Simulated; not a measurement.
**From Co to Fe$_{2}$Co**

System: Co (P6₃/mmc, 6 atoms in the cell).
Method of run 1: DFT PBE, scalar-relativistic, plane waves, PAW, spin-polarised.
System of run 2: Fe$_{2}$Co (P-62m, 6 atoms in the cell).

On run 1: The structure derives from a Materials Project entry. On run 2: The structure derives from a Materials Project entry. It belongs to a series of runs on one base structure; here: 4 of 6 Co sites taken by Fe, cell and atoms relaxed. Text and figures count atoms from 1; the logs count them from 0 in places.

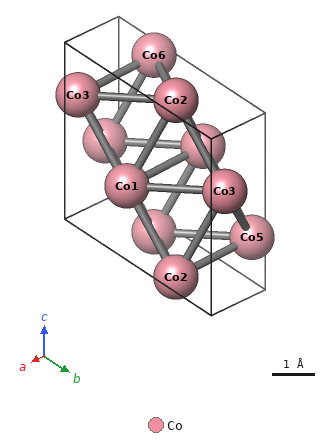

Figure 1. The input geometry (ball-and-stick view of the cell of the calculation, seen slightly off an axis; atoms are numbered from 1 in the order of the input). Near neighbours in the crystal (not all of them lie inside the picture): Co has 12 Co at 2.48 to 2.49 Å.

### Input, run 1
```yaml
crystal:
  lattice:
    - [0.0, 0.0, -4.0332246155]
    - [-3.7403769504, -2.1595076392, 0.0]
    - [0.0, 4.3190152784, 0.0]
  atoms:
    - { symbol: Co, position: [0.7499964839, 0.3333333333, 0.3333333333], spin: 1.86 }
    - { symbol: Co, position: [0.7499964839, 0.6666666667, 0.0], spin: 1.86 }
    - { symbol: Co, position: [0.7499964839, 0.0, 0.6666666667], spin: 1.86 }
    - { symbol: Co, position: [0.2500035161, 0.6666666667, 0.6666666667], spin: 1.86 }
    - { symbol: Co, position: [0.2500035161, 0.0, 0.3333333333], spin: 1.86 }
    - { symbol: Co, position: [0.2500035161, 0.3333333333, 1.0], spin: 1.86 }
basis:
  ecutwfc: 420
kpoints:
  mp_grid: { grid: [8, 9, 9] }
hamiltonian:
  xc: pbe
scf:
  occupations: { method: gaussian, width: 0.1 }
output:
  forces: true
  stress: true
  eigenvalues: true
  populations: true
magnetization:
  spin_polarized: true
relax:
  adjacent_minimum: "off"
  f_tol: 0.015
  max_steps: 60
  cell: { stress_tol: 0.15 }
```

Command:
```bash
dft run input.yaml --threads 1 --pin off --max-ram 2560MiB --backend cpu --events-out ev --progress --plain --runs-dir out
```

Hardware: 1 thread of Intel Xeon (Sapphire Rapids), 176 GiB of memory available, shared host.

### Output, shortened to warnings, some set-up lines, iterations and results (run 1)
```
Warning: the atoms were moved onto the symmetric positions of the space group found under crystal.symmetry.tolerance 1.0e-5 (fractional; no operation is sought that the atoms, as they stand in a round, miss by more than twice it, and no atom is moved by as much as it), and the run uses the moved positions. Before a round's move an operation carried an atom to 2.84e-5 Å from where it should land, …
Basis set: ecut = 420 eV, 1279 PW (Γ), exchange–correlation on 54×60×60 points (8 copies of the dense FFT grid, shifted against one another)
Symmetry: 72 space group operations
k-points: 60 of 648
Initial density: superposition of atomic densities (chi_scale 0.1, normalization cell)
[...]
SCF iter   1: F=—  HF=-30755.002097 eV  |F-HF|=—  |Δ(HF+E_count)|=         —  Δρ=9.51e-2 (↑4.00e-2 ↓9.51e-2)  dr2=6.82e0  dr2_m=4.89e-1  M=10.339 μB ∫|m|=10.784 μB  β_m=0.30  …
SCF iter   2: F=—  HF=-30752.926792 eV  |F-HF|=—  |Δ(HF+E_count)|=    2.08e0  Δρ=3.90e-2 (↑1.47e-2 ↓3.90e-2)  dr2=4.79e-1  dr2_m=3.77e-1  M=10.316 μB ∫|m|=10.905 μB  β_m=0.36 …
SCF iter   3: F=—  HF=-30754.716551 eV  |F-HF|=—  |Δ(HF+E_count)|=    1.79e0  Δρ=2.08e-2 (↑2.08e-2 ↓9.99e-3)  dr2=4.57e-2  dr2_m=1.24e-1  M=10.172 μB ∫|m|=10.919 μB  β_m=0.58 …
SCF iter   4: F=—  HF=-30756.504430 eV  |F-HF|=—  |Δ(HF+E_count)|=         —  Δρ=1.43e-2 (↑1.21e-2 ↓1.43e-2)  dr2=2.36e-1  dr2_m=8.46e-3  M=9.784 μB ∫|m|=10.692 μB  β_m=0.58  …
SCF iter   5: F=—  HF=-30756.855796 eV  |F-HF|=—  |Δ(HF+E_count)|=   3.51e-1  Δρ=4.60e-3 (↑3.71e-3 ↓4.60e-3)  dr2=1.60e-2  dr2_m=5.89e-3  M=9.694 μB ∫|m|=10.650 μB  β_m=0.64  …
[... 26 lines ...]
SCF iter   2: F=—  HF=-30756.929623 eV  |F-HF|=—  |Δ(HF+E_count)|=   2.12e-7  Δρ=2.04e-6 (↑2.04e-6 ↓7.08e-7)  dr2=2.23e-9  dr2_m=4.63e-10  M=9.632 μB ∫|m|=10.641 μB  β_m=0.48 …
SCF iter   3: F=—  HF=-30756.929623 eV  |F-HF|=—  |Δ(HF+E_count)|=  2.84e-10  Δρ=1.41e-6 (↑9.32e-7 ↓1.41e-6)  dr2=1.25e-9  dr2_m=9.02e-11  M=9.632 μB ∫|m|=10.641 μB  β_m=0.46 …
SCF iter   4: F=-30756.929623 eV  HF=-30756.929623 eV  |F-HF|=1.27e-10  |Δ(HF+E_count)|=  9.82e-11  Δρ=3.72e-7 (↑3.60e-7 ↓3.72e-7)  dr2=1.77e-10  dr2_m=1.17e-11  M=9.632 μB …
SCF 4 converged in 4 iterations: F = -30756.929623 eV  dr2 = 1.77e-10
relax step   4: F+E_penalty+E_count = -30756.92962323 eV  Δ(F+E_penalty+E_count) = +4.259e-5 eV  max|allowed force component| = 2.364e-17 eV/Å  Δτ_max = 0.0000 Å  P = -0.002 …
basis re-selected at this cell: Δ(F+E_penalty+E_count) = +4.259e-5 eV, ΔP = -0.001 GPa vs the last step (what re-selecting the basis moved, of the pressure what is left beyond the Pulay correction that the steps carried, after the strain that the cell walked since its last selection, with what the …
SCF converged after 4 iterations
Magnetization: 9.6320 μB (55.8160 up, 46.1840 down)
Absolute magnetization: 10.6449 μB (∫|ρ↑−ρ↓|, with the PAW one-centre terms)
Spin contamination: 0.1698 ħ² per cell (⟨S²⟩ above its minimum at these occupations)
Per-site moments (μB) at R_I (Å): [(1.682751102950092, 1.0215647916584398), (1.682751102950092, 1.0215647916584398), (1.6827511029500914, 1.0215647916584398), (1.6827511029500926, 1.0215647916584398), (1.6827511029500926, 1.0215647916584398), (1.6827511029500926, 1.0215647916584398)]
Free energy (F): -30756.929623 eV
Harris-Foulkes:  -30756.929623 eV  (|F-HF|=1.27e-10)
Internal energy: -30756.908341 eV  (E = F + TS)
E sigma→0 (E₀):  -30756.918982 eV
Entropy (-TS):   -0.021283 eV (-3.547 meV/atom)
Fermi energy:    18.687931 eV
--- Per-component energies (eV) ---
  E_band       = -1463.891506
  E_kinetic    = 2721.880432
  E_local      = -16997.029463  (includes V_loc(G=0)·N_el)
  E_nonlocal   = 2724.636714
  E_hartree    = 7124.385515
  E_xc         = -954.079513
  E_vxc        = -1231.184773  (∫ρ·V_xc dr)
  E_paw        = -9090.836450  (= ΣΔE_a)
  E_vpaw       = -2930.968083  (= ΣTr[D̂ρ^β])
  E_aug_tail   = 0.000484  (compensation charges beyond the density's cutoff)
  E_ewald      = -16285.866059
  E_smearing   = -0.021283  (= −TS)
  E_closure    = 0.000000  (closes the sum)
  Σ components = -30756.929623   (vs F -30756.929623, Δ=0.00e0)
--- Forces (eV/Å), atoms counted from 1 ---
  atom   1  Co    -0.00000000    -0.00000000    -0.00000000
  atom   2  Co    -0.00000000    -0.00000000    -0.00000000
  atom   3  Co     0.00000000    -0.00000000    -0.00000000
  atom   4  Co     0.00000000     0.00000000     0.00000000
  atom   5  Co     0.00000000     0.00000000     0.00000000
  atom   6  Co     0.00000000     0.00000000     0.00000000
  max |Σ_I F_I| component: 2.16e-17 eV/Å
--- Stress (GPa, compression-positive) ---
       -0.001746       0.000000       0.000000
        0.000000      -0.001746       0.000000
       -0.000000       0.000000      -0.001378
[...]
```

For run 2 the input was changed thus:
```diff
-    - [0.0, 0.0, -4.0332246155]
-    - [-3.7403769504, -2.1595076392, 0.0]
-    - [0.0, 4.3190152784, 0.0]
+    - [0.0, 0.0, -4.2603514732]
+    - [-3.7711806865, -2.1772921845, 0.0]
+    - [0.0, 4.354584369, 0.0]
-    - { symbol: Co, position: [0.7499964839, 0.3333333333, 0.3333333333], spin: 1.86 }
-    - { symbol: Co, position: [0.7499964839, 0.6666666667, 0.0], spin: 1.86 }
-    - { symbol: Co, position: [0.7499964839, 0.0, 0.6666666667], spin: 1.86 }
-    - { symbol: Co, position: [0.2500035161, 0.6666666667, 0.6666666667], spin: 1.86 }
-    - { symbol: Co, position: [0.2500035161, 0.0, 0.3333333333], spin: 1.86 }
-    - { symbol: Co, position: [0.2500035161, 0.3333333333, 1.0], spin: 1.86 }
+    - { symbol: Fe, position: [0.749998828, 0.3333333333, 0.3333333333], spin: 2.87 }
+    - { symbol: Fe, position: [0.749998828, 0.6666666667, 0.0], spin: 2.87 }
+    - { symbol: Fe, position: [0.749998828, 0.0, 0.6666666667], spin: 2.87 }
+    - { symbol: Co, position: [0.250001172, 0.6666666667, 0.6666666667], spin: 1.86 }
+    - { symbol: Fe, position: [0.250001172, 0.0, 0.3333333333], spin: 2.87 }
+    - { symbol: Co, position: [0.250001172, 0.3333333333, 1.0], spin: 1.86 }
```

Predict how the results change.

The total energies belong to different systems, so their difference says nothing on which is more stable or more accurate. The net moment of the cell goes from 9.63 to 13.44 μB. The volume per atom goes from 10.85 to 11.62 Å³. The SCF takes 53 iterations over all geometry steps against 28. On the same kind of shared host run 2 took about 2.5 times as long.

### Output, shortened to warnings, some set-up lines, iterations and results (run 2)
```
Warning: the atoms were moved onto the symmetric positions of the space group found under crystal.symmetry.tolerance 1.0e-5 (fractional; no operation is sought that the atoms, as they stand in a round, miss by more than twice it, and no atom is moved by as much as it), and the run uses the moved positions. Before a round's move an operation carried an atom to 9.99e-6 Å from where it should land, …
Basis set: ecut = 420 eV, 1353 PW (Γ), exchange–correlation on 60×60×60 points (8 copies of the dense FFT grid, shifted against one another)
Symmetry: 12 space group operations
k-points: 60 of 648 (time reversal used)
Initial density: superposition of atomic densities (chi_scale 0.1, normalization cell)
[...]
SCF iter   1: F=—  HF=-28172.295959 eV  |F-HF|=—  |Δ(HF+E_count)|=         —  Δρ=7.70e-2 (↑4.39e-2 ↓7.70e-2)  dr2=6.00e0  dr2_m=3.69e-1  M=13.771 μB ∫|m|=14.093 μB  β_m=0.30  …
SCF iter   2: F=—  HF=-28170.456601 eV  |F-HF|=—  |Δ(HF+E_count)|=    1.84e0  Δρ=3.61e-2 (↑1.46e-2 ↓3.61e-2)  dr2=6.09e-1  dr2_m=3.06e-1  M=13.917 μB ∫|m|=14.317 μB  β_m=0.37 …
SCF iter   3: F=—  HF=-28171.817383 eV  |F-HF|=—  |Δ(HF+E_count)|=    1.36e0  Δρ=1.68e-2 (↑1.68e-2 ↓1.27e-2)  dr2=4.46e-2  dr2_m=1.17e-1  M=13.860 μB ∫|m|=14.370 μB  β_m=0.60 …
SCF iter   4: F=—  HF=-28173.198376 eV  |F-HF|=—  |Δ(HF+E_count)|=         —  Δρ=1.27e-2 (↑1.17e-2 ↓1.27e-2)  dr2=2.33e-1  dr2_m=1.34e-2  M=13.590 μB ∫|m|=14.229 μB  β_m=0.60 …
SCF iter   5: F=—  HF=-28173.423539 eV  |F-HF|=—  |Δ(HF+E_count)|=   2.25e-1  Δρ=5.65e-3 (↑5.47e-3 ↓5.65e-3)  dr2=3.72e-2  dr2_m=3.06e-3  M=13.529 μB ∫|m|=14.202 μB  β_m=0.57 …
[... 53 lines ...]
SCF iter   6: F=—  HF=-28173.465854 eV  |F-HF|=—  |Δ(HF+E_count)|=  8.04e-10  Δρ=4.77e-7 (↑3.95e-7 ↓4.77e-7)  dr2=3.92e-11  dr2_m=1.12e-10  M=13.438 μB ∫|m|=14.140 μB  …
SCF iter   7: F=—  HF=-28173.465854 eV  |F-HF|=—  |Δ(HF+E_count)|=  2.84e-10  Δρ=3.40e-7 (↑2.09e-7 ↓3.40e-7)  dr2=3.81e-11  dr2_m=4.12e-11  M=13.438 μB ∫|m|=14.140 μB  …
SCF iter   8: F=-28173.465854 eV  HF=-28173.465854 eV  |F-HF|=3.67e-10  |Δ(HF+E_count)|=  1.38e-10  Δρ=6.21e-7 (↑1.39e-7 ↓6.21e-7)  dr2=3.94e-10  dr2_m=5.02e-11  M=13.438 μB …
SCF 5 converged in 8 iterations: F = -28173.465854 eV  dr2 = 3.94e-10
relax step   5: F+E_penalty+E_count = -28173.46585414 eV  Δ(F+E_penalty+E_count) = +1.528e-4 eV  max|allowed force component| = 6.676e-4 eV/Å  Δτ_max = 0.0000 Å  P = +0.055 …
basis re-selected at this cell: Δ(F+E_penalty+E_count) = +1.528e-4 eV, ΔP = -0.000 GPa vs the last step (what re-selecting the basis moved, of the pressure what is left beyond the Pulay correction that the steps carried, after the strain that the cell walked since its last selection, with what the …
SCF converged after 8 iterations
Magnetization: 13.4381 μB (55.7190 up, 42.2810 down)
Absolute magnetization: 14.1420 μB (∫|ρ↑−ρ↓|, with the PAW one-centre terms)
Spin contamination: 0.2182 ħ² per cell (⟨S²⟩ above its minimum at these occupations)
Per-site moments (μB) at R_I (Å): [(2.506820680423422, 1.0299210284121771), (2.506820680423423, 1.0299210284121771), (2.5068206804234228, 1.0299210284121771), (1.7410739434873879, 1.0314709962402033), (2.6884454243052454, 1.0314709962402033), (1.741073943487388, 1.0314709962402033)]
Free energy (F): -28173.465854 eV
Harris-Foulkes:  -28173.465854 eV  (|F-HF|=3.67e-10)
Internal energy: -28173.431875 eV  (E = F + TS)
E sigma→0 (E₀):  -28173.448865 eV
Entropy (-TS):   -0.033979 eV (-5.663 meV/atom)
Fermi energy:    17.876726 eV
--- Per-component energies (eV) ---
  E_band       = -1402.237910
  E_kinetic    = 2303.393491
  E_local      = -14265.579250  (includes V_loc(G=0)·N_el)
  E_nonlocal   = 1790.216609
  E_hartree    = 5981.541768
  E_xc         = -786.982505
  E_vxc        = -1014.083105  (∫ρ·V_xc dr)
  E_paw        = -8499.946963  (= ΣΔE_a)
  E_vpaw       = -2179.272797  (= ΣTr[D̂ρ^β])
  E_aug_tail   = 0.003101  (compensation charges beyond the density's cutoff)
  E_ewald      = -14696.078126
  E_smearing   = -0.033979  (= −TS)
  E_closure    = 0.000000  (closes the sum)
  Σ components = -28173.465854   (vs F -28173.465854, Δ=0.00e0)
--- Forces (eV/Å), atoms counted from 1 ---
  atom   1  Fe    -0.00057816    -0.00033380    -0.00000000
  atom   2  Fe     0.00057816    -0.00033380    -0.00000000
  atom   3  Fe     0.00000000     0.00066760    -0.00000000
  atom   4  Co    -0.00000000    -0.00000000     0.00000000
  atom   5  Fe     0.00000000    -0.00000000     0.00000000
  atom   6  Co     0.00000000     0.00000000     0.00000000
  max |Σ_I F_I| component: 2.32e-17 eV/Å
--- Stress (GPa, compression-positive) ---
        0.046352       0.000000      -0.000000
        0.000000       0.046352      -0.000000
       -0.000000      -0.000000       0.073099
[...]
```

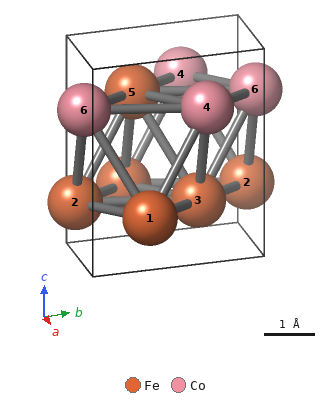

Figure 2. The input structure of run 2 (ball-and-stick view of the cell of the calculation, set on other vectors, seen at an oblique angle; atoms are numbered from 1 in the order of the input).

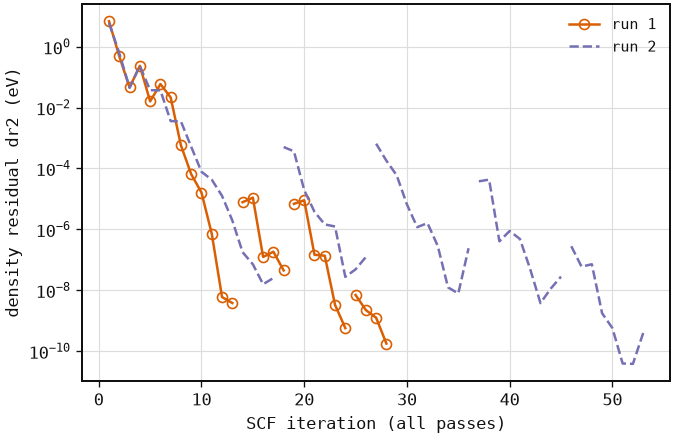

Figure 3. Convergence of the two runs: density residual dr2 against the SCF iteration. A break in a curve parts two SCF passes. Run 1 takes 28 iterations in all, and run 2 takes 53.

### The two runs side by side

| quantity | run 1 | run 2 |
| --- | --- | --- |
| outcome | converged | converged |
| free energy per atom (eV) | −5126.1549 | −4695.5776 |
| energy per atom, smearing taken to zero (eV) | −5126.1532 | −4695.5748 |
| gap on the mesh (eV) | 0.00 | 0.00 |
| net moment of the cell (μB) | 9.63 | 13.44 |
| absolute moment of the cell (μB) | 10.64 | 14.14 |
| pressure (GPa) | 0.00 | 0.06 |
| volume per atom (Å³) | 10.85 | 11.62 |
| largest force (eV/Å) | 0.000 | 0.001 |
| SCF iterations | 28 | 53 |
| irreducible k-points | 60 | 60 |
| wall time (shared host) | 2.3 min | 5.6 min |

For both runs: Warnings: the structure was made exactly symmetric.
